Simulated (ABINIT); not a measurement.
# GaSb (I-4m2) in ABINIT: phonons with PBE

Aim: the phonons of GaSb with PBE.

Everything below comes from runs of ABINIT 10.8.3 (patched build). Logs are shortened: lines on timing, memory, paths and dates and some standing lists are left out, and cuts for length are marked. The log counts tension as positive stress, the text compression.

## (1) The structure

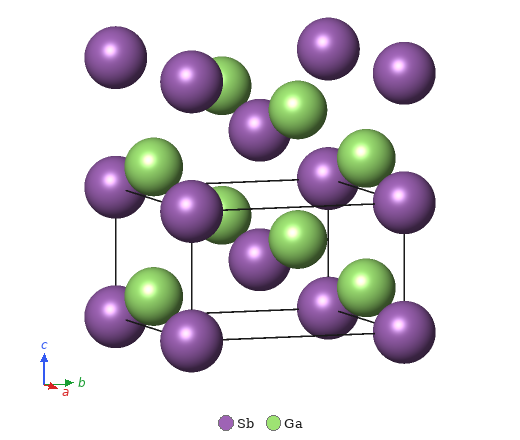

The structure, seen slightly off an axis (antimony purple, gallium green).

Measurements of this composition are mostly on another form, of space group No. 216.

## (2) Phonons, PBE

Input file run.abi:

```
# Datasets
ndtset 2

# Pseudopotentials
pp_dirpath "./"
pseudos "Sb.GGA_PBE-JTH.xml, Ga.GGA_PBE-JTH.xml"

# Structure
acell 3*1.0 Angstrom
rprim
    -2.7534340000     2.7534340000     1.5907070000
     2.7534340000    -2.7534340000     1.5907070000
     2.7534340000     2.7534340000    -1.5907070000
ntypat 2
znucl 51 31
natom 2
typat 1 2
xred
            0.0            0.0            0.0
            3/4            1/4            1/2

# Plane-wave basis
ecut 13.0
pawecutdg 26.0
pawxcdev 0

# k points
ngkpt 12 12 12
nshiftk 1
shiftk 0.0 0.0 0.0

# Exchange and correlation
ixc 11

# Bands and occupations
nband 22
occopt 3
tsmear 0.00499791

# SCF cycle
nstep 80

# Output
prteig 0
prtebands 0
prtwf 0
prtden 0
prtpot 0

# Dataset 1: ground state
kptopt1 1
tolvrs1 1.0e-11
prtwf1 1
tolwfr1 1.0e-14
nbdbuf1 4
nline1 6

# Dataset 2: response at q = 0 to atomic displacements
rfphon2 1
rfatpol2 1 2
rfdir2 1 1 1
getwfk2 1
kptopt2 2
nqpt2 1
qpt2 0.0 0.0 0.0
tolvrs2 1.0e-8
```

Input file mrgddb.in:

```
merged_DDB
GaSb
2
runo_DS1_DDB
runo_DS2_DDB
```

Input file anaddb.abi:

```
ddb_filepath "merged_DDB"
output_file "anaddb.abo"
outdata_prefix "ana"
asr 1
chneut 0
dipdip 0
dieflag 0
enunit 0
eivec 1
nph1l 1
qph1l 0.0 0.0 0.0 1.0
```

Potentials or basis: JTH PAW PBE v2.0.

The run is started by

```
> mpirun --bind-to none -np 4 abinit run.abi > log 2>&1
> mrgddb < mrgddb.in > mrgddb.log 2>&1
> anaddb anaddb.abi > anaddb.log 2>&1
```

run.abo:

```text
.Version 10.8.3 of ABINIT
 DATASET    1 : space group I-4 m 2 (#119); Bravais tI (body-center tetrag.)
================================================================================
 Values of the parameters that define the memory need for DATASET  1.
     intxc =       0    ionmov =       0      iscf =      17    lmnmax =      18
     lnmax =       6     mgfft =      27  mpssoang =       3    mqgrid =    3001
     natom =       2  nloc_mem =       2    nspden =       1   nspinor =       1
    nsppol =       1      nsym =       8    n1xccc =       1    ntypat =       2
    occopt =       3   xclevel =       2
       mpw =         744          nfft =       19683          nkpt =         163
Pmy_natom=         1
 PAW method is used; the additional fine FFT grid is defined by:
   mgfftf=        40    nfftf =     64000
================================================================================
================================================================================

 DATASET    2 : space group I-4 m 2 (#119); Bravais tI (body-center tetrag.)
================================================================================
 Values of the parameters that define the memory need for DATASET  2 (RF).
     intxc =       0      iscf =       7    lmnmax =      18     lnmax =       6
     mgfft =      27  mpssoang =       3    mqgrid =    3001     natom =       2
  nloc_mem =       2    nspden =       1   nspinor =       1    nsppol =       1
      nsym =       8    n1xccc =       1    ntypat =       2    occopt =       3
   xclevel =       2
      nfft =       19683          nkpt =         868
Pmy_natom=         1
================================================================================
================================================================================

--------------------------------------------------------------------------------
------------- Echo of variables that govern the present computation ------------
--------------------------------------------------------------------------------
 -outvars: echo values of preprocessed input variables --------
            acell      1.8897261259E+00  1.8897261259E+00  1.8897261259E+00 Bohr
              amu      1.21753000E+02  6.97230000E+01
             ecut      1.30000000E+01 Hartree
           getwfk1          0
           getwfk2          1
             iscf1         17
             iscf2          7
                       outvar_i_n : Printing only first  50 k-points.
              ixc          11
           jdtset        1    2
                       outvar_i_n : Printing only first  50 k-points.
           kptopt1          1
           kptopt2          2
         kptrlatt       12    0    0      0   12    0      0    0   12
          kptrlen      7.21440138E+01
            natom           2
            nband1         22
            nband2         22
           nbdbuf1          4
           nbdbuf2          2
           ndtset           2
            ngfft          27      27      27
          ngfftdg          40      40      40
             nkpt1        163
             nkpt2        868
            nline1          6
            nline2          4
             nqpt1          0
             nqpt2          1
            nstep          80
             nsym           8
           ntypat           2
                       prtocc : prtvol=0, do not print more k-points.
                       prtocc : prtvol=0, do not print more k-points.
           occopt           3
        optdriver1          0
        optdriver2          1
        pawecutdg      2.60000000E+01 Hartree
         pawxcdev           0
           prtden           0
        prtebands           0
           prteig           0
            prtwf1          1
            prtwf2          0
           rfphon1          0
           rfphon2          1
            rprim     -2.7534340000E+00  2.7534340000E+00  1.5907070000E+00
                       2.7534340000E+00 -2.7534340000E+00  1.5907070000E+00
                       2.7534340000E+00  2.7534340000E+00 -1.5907070000E+00
          spgroup         119
           tolvrs1     1.00000000E-11
           tolvrs2     1.00000000E-08
           tolwfr1     1.00000000E-14
           tolwfr2     0.00000000E+00
           tsmear      4.99791000E-03 Hartree
            typat      1  2
           useylm           1
                       outvars : Printing only first  50 k-points.
[... 279 lines left out ...]
 Perturbation wavevector (in red.coord.)   0.000000  0.000000  0.000000
 Perturbation : displacement of atom   1   along direction   1
 The set of symmetries contains only one element for this perturbation.
 symkpt : not enough symmetry to change the number of k points.

--------------------------------------------------------------------------------

--------------------------------------------------------------------------------

 dfpt_looppert : total number of electrons, from k and k+q
  fully or partially occupied states are    2.800000E+01 and    2.800000E+01.
 Initialisation of the first-order wave-functions :
  ireadwf=   0

--- !BeginCycle
iteration_state: {dtset: 2, }
solver: {iscf: 7, nstep: 80, nline: 4, wfoptalg: 10, }
tolerances: {tolvrs: 1.00E-08, }
...

     iter   2DEtotal(Ha)        deltaE(Ha) residm    vres2
-ETOT  1   1633.3289766654      3.195E+03 3.953E+01 7.371E+06
 ETOT  2   176.39211057697     -1.457E+03 2.344E+01 7.491E+05
 ETOT  3   2.3049570008930     -1.741E+02 5.229E+00 1.435E+03
 ETOT  4   1.8526551461650     -4.523E-01 8.910E-02 5.830E+02
 ETOT  5   1.7359976289213     -1.167E-01 6.294E-03 7.836E+00
 ETOT  6   1.7337864283395     -2.211E-03 2.784E-04 2.554E-01
 ETOT  7   1.7336679426285     -1.185E-04 1.180E-05 4.215E-02
 ETOT  8   1.7336534063838     -1.454E-05 1.244E-06 7.383E-04
 ETOT  9   1.7336532903441     -1.160E-07 2.008E-08 7.692E-05
 ETOT 10   1.7336532786708     -1.167E-08 2.476E-09 1.120E-05
 ETOT 11   1.7336532768218     -1.849E-09 6.087E-11 5.757E-07
 ETOT 12   1.7336532767436     -7.867E-11 1.456E-11 3.893E-08
 ETOT 13   1.7336532767436      0.000E+00 4.507E-13 1.888E-09

 At SCF step   13       vres2   =  1.89E-09 < tolvrs=  1.00E-08 =>converged.
================================================================================

 ----iterations are completed or convergence reached----

 Mean square residual over all n,k,spin=   21.405E-16; max=  45.068E-14

 2DEtotal=    0.1733653277E+01 Ha. Also 2DEtotal=    0.471751089301E+02 eV
    (2DErelax=    1.5634663150E+03 Ha. 2DEnonrelax=   -1.5617326617E+03 Ha)
    (  non-var. 2DEtotal :    1.7336759978E+00 Ha)

--------------------------------------------------------------------------------
 Perturbation wavevector (in red.coord.)   0.000000  0.000000  0.000000
 Perturbation : displacement of atom   2   along direction   1
 The set of symmetries contains only one element for this perturbation.
 symkpt : not enough symmetry to change the number of k points.

--------------------------------------------------------------------------------

--------------------------------------------------------------------------------

 dfpt_looppert : total number of electrons, from k and k+q
  fully or partially occupied states are    2.800000E+01 and    2.800000E+01.
 Initialisation of the first-order wave-functions :
  ireadwf=   0

--- !BeginCycle
iteration_state: {dtset: 2, }
solver: {iscf: 7, nstep: 80, nline: 4, wfoptalg: 10, }
tolerances: {tolvrs: 1.00E-08, }
...

     iter   2DEtotal(Ha)        deltaE(Ha) residm    vres2
-ETOT  1   1683.1846990107      3.436E+03 1.005E+01 7.518E+06
 ETOT  2   216.15797421523     -1.467E+03 4.075E+00 8.801E+05
 ETOT  3   4.3192898272365     -2.118E+02 9.586E-01 8.542E+03
 ETOT  4   2.0161654487402     -2.303E+00 2.971E-02 1.561E+03
 ETOT  5   1.7024361906088     -3.137E-01 2.752E-03 1.268E+01
 ETOT  6   1.6995770177492     -2.859E-03 2.248E-04 7.961E-01
 ETOT  7   1.6993928006424     -1.842E-04 2.483E-05 9.225E-02
 ETOT  8   1.6993723514016     -2.045E-05 1.830E-06 4.232E-03
 ETOT  9   1.6993716905418     -6.609E-07 1.508E-07 2.907E-04
 ETOT 10   1.6993716899261     -6.155E-10 1.076E-08 4.215E-05
 ETOT 11   1.6993716836597     -6.266E-09 1.067E-09 2.284E-06
 ETOT 12   1.6993716837097      4.934E-11 8.086E-11 2.110E-07
 ETOT 13   1.6993716836542     -5.571E-11 7.547E-12 1.938E-08
 ETOT 14   1.6993716836287     -2.478E-11 6.002E-13 1.819E-09

 At SCF step   14       vres2   =  1.82E-09 < tolvrs=  1.00E-08 =>converged.
================================================================================

 ----iterations are completed or convergence reached----

 Mean square residual over all n,k,spin=   22.556E-17; max=  60.018E-14

 2DEtotal=    0.1699371684E+01 Ha. Also 2DEtotal=    0.462422592587E+02 eV
    (2DErelax=    1.7541447180E+03 Ha. 2DEnonrelax=   -1.7524453463E+03 Ha)
    (  non-var. 2DEtotal :    1.6993690540E+00 Ha)

================================================================================

 ---- first-order wavefunction calculations are completed ----

 ==> Compute Derivative Database <==

  Dynamical matrix, in cartesian coordinates,
   if specified in the inputs, asr has been imposed
     j1       j2             matrix element
  dir pert dir pert     real part    imaginary part

   1    1   1    1         0.0327346232        -0.0000000000
   1    1   1    2        -0.0327346232         0.0000000000

   2    1   2    1         0.0327346232        -0.0000000000
   2    1   2    2        -0.0327346232         0.0000000000
[... 10 lines left out ...]
   3    2   3    1        -0.0054546748         0.0000000000
   3    2   3    2         0.0054546748        -0.0000000000

  Phonon wavevector (reduced coordinates) :  0.00000  0.00000  0.00000
 Phonon energies in Hartree :
   0.000000E+00  0.000000E+00  0.000000E+00  2.597966E-04  6.364334E-04
   6.364334E-04
 Phonon frequencies in cm-1    :
   0.000000E+00  0.000000E+00  0.000000E+00  5.701877E+01  1.396810E+02
   1.396810E+02

== END DATASET(S) ==============================================================
================================================================================

 -outvars: echo values of variables after computation  --------
            acell      1.8897261259E+00  1.8897261259E+00  1.8897261259E+00 Bohr
           etotal1    -1.6168975087E+02
           etotal2     1.6993716836E+00
            fcart1     2.0656817202E-30  3.6007296041E-31 -4.7419809738E-47
                      -2.0656817202E-30 -3.6007296041E-31  4.7419809738E-47
            fcart2     0.0000000000E+00  0.0000000000E+00  0.0000000000E+00
                       0.0000000000E+00  0.0000000000E+00  0.0000000000E+00
            rprim     -2.7534340000E+00  2.7534340000E+00  1.5907070000E+00
                       2.7534340000E+00 -2.7534340000E+00  1.5907070000E+00
                       2.7534340000E+00  2.7534340000E+00 -1.5907070000E+00
           strten1    -4.0746930918E-07 -4.0746930917E-07  3.8147878747E-05
                       0.0000000000E+00  0.0000000000E+00  0.0000000000E+00
           strten2     0.0000000000E+00  0.0000000000E+00  0.0000000000E+00
                       0.0000000000E+00  0.0000000000E+00  0.0000000000E+00
           xangst      0.0000000000E+00  0.0000000000E+00  0.0000000000E+00
                       0.0000000000E+00  2.7534340000E+00  7.9535350000E-01
             xred      0.0000000000E+00  0.0000000000E+00  0.0000000000E+00
                       7.5000000000E-01  2.5000000000E-01  5.0000000000E-01
 Calculation completed.
```

Wall time 5.8 min (4 MPI ranks of Intel Xeon Platinum 8488C (Sapphire Rapids), shared host); peak memory 1.8 GiB.

What came out:

```
Free energy                   : -4399.8023 eV
Band gap on the k mesh        : none (metal or under the smearing width)
Highest phonon frequency at Γ : 140 cm⁻¹
```

Phonon frequencies in cm⁻¹ (negative: imaginary):
| q point | frequencies |
| --- | --- |
| (0.000, 0.000, 0.000) | 0 0 0 57 140 140 |
